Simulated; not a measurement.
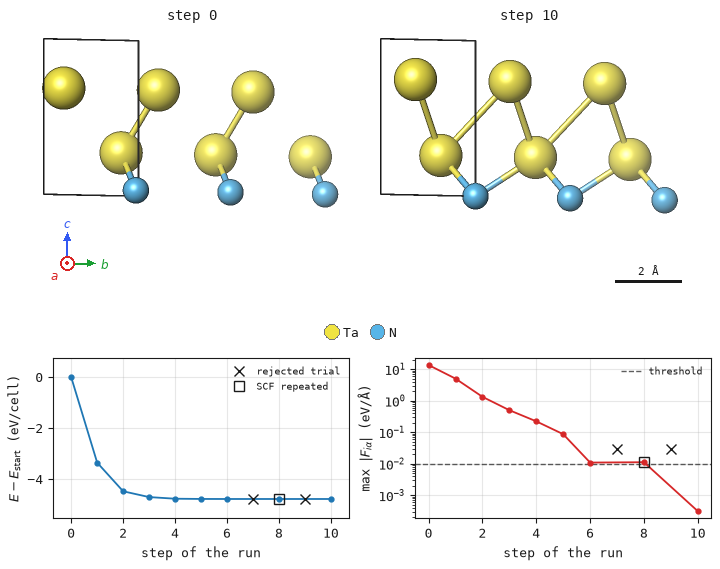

First and last geometry of a relaxation of solid Ta2N (set up in P1), with the history of the run. The picture is a ball-and-stick view of the cell of the calculation, repeated 1 × 3 × 1 with one cell outlined, seen along the a axis.

Case: all atoms moved at random, sigma 0.25 Å for each component, cell strained at random, sigma 0.06; relaxed back.

Computed with an electronic-structure code, DFT PBEsol, scalar-relativistic, plane waves, PAW.

Input file:
```yaml
crystal:
  lattice:
    - [2.6862403415, 0.0051797771, 0.0213482906]
    - [-1.3386343522, 2.8918381219, -0.0394833594]
    - [0.0334463008, -0.0521177627, 4.7582358719]
  atoms:
    - { symbol: Ta, position: [0.6774145943, 0.2104656749, 0.685705842] }
    - { symbol: Ta, position: [0.3110362283, 0.8167030472, 0.2768180337] }
    - { symbol: "N", position: [0.0115491773, -0.0271687221, 0.0374761244] }
basis:
  ecutwfc: 420
kpoints:
  mp_grid: { grid: [12, 12, 8] }
hamiltonian:
  xc: pbesol
scf:
  occupations: { method: gaussian, width: 0.15 }
output:
  forces: true
  stress: true
  eigenvalues: true
relax:
  adjacent_minimum: "off"
  f_tol: 0.01
  max_steps: 80
```

Command:
```bash
dft run input.yaml --threads 2 --pin off --max-ram 5120MiB --backend cpu --events-out ev --progress --plain --runs-dir out
```

Question: What do the curves and the structures tell?

Answer: It converged. After 7 accepted moves (10 points after the start) the energy has fallen by 4.772 eV per cell of the calculation. The largest force component goes from 14 to 0.00032 eV/Å. The line search rejected the trial steps at points 7, 9 of the run, counted from 0. 1 step only repeated the SCF at the same geometry. The largest move is that of Ta2, 0.59 Å roughly along −b. By element the largest moves are Ta 0.59 Å, N 0.21 Å. The cell stays as it was. Near-neighbour distances that change, for instance: Ta1–Ta2 3.134 → 4.063 Å, Ta1–Ta2 (another image) 3.721 → 2.877 Å, Ta1–Ta2 (another image) 2.287 → 3.099 Å, Ta1–N3 2.743 → 2.186 Å. New near contacts form, among them: Ta1–N3 (2.74 → 2.19 Å), Ta2–N3 (2.69 → 2.19 Å). Among the angles between lasting bonds that change: Ta2–Ta1–N3 127.5° → 95.7°, Ta1–Ta2–N3 141.5° → 158.6°, Ta2–Ta1–N3 124.5° → 109.6°. The space group (tolerance 0.01 Å) goes from P1 (No. 1) to P-1 (No. 2). Cost: 3.7 min on 2 threads of Arm Neoverse V1, with other jobs on the host, peak memory 0.66 GiB.

```
step  E − E(0), meV/atom  largest force component, eV/Å                         note
   0                0.00                        13.7053                             
   1            -1116.04                         5.0820                             
   2            -1490.25                         1.3461                             
   3            -1565.87                         0.5065                             
   4            -1587.21                         0.2246                             
   5            -1590.26                         0.0878                             
   6            -1590.80                         0.0110                             
   7            -1590.80                         0.0290                     rejected
   8            -1590.80                         0.0113  same geometry, SCF repeated
   9            -1590.79                         0.0302                     rejected
  10            -1590.80                         0.0003
```
